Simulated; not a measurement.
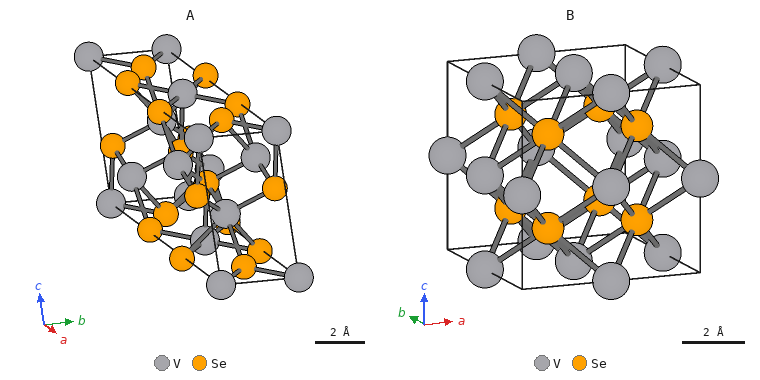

Two structures of V₃Se₄, each relaxed to rest (conventional cells in solid outline, small ones repeated, not to one scale). Method: DFT PBE, scalar-relativistic, plane waves, PAW, with collinear spins.

**What structure does each panel show?**

A: 14 atoms a cell on a base-centred monoclinic lattice, C2/m. B: 14 atoms a cell on a body-centred cubic lattice, Im-3m.

**What is the energy order of the two?**

A is lower, by 580 meV/atom at this level of theory (energies at zero smearing). Volumes: A 18.1, B 17.7 Å³/atom.

One or both may be structure types tried for this composition rather than known phases.

Time and hardware: of two timed runs behind this, the shorter needed 69 s of wall time and the longer 14 min, on 1 to 4 threads of AMD EPYC (Zen 3) or Intel Xeon 6975P-C (Granite Rapids). Shared hosts; development build.
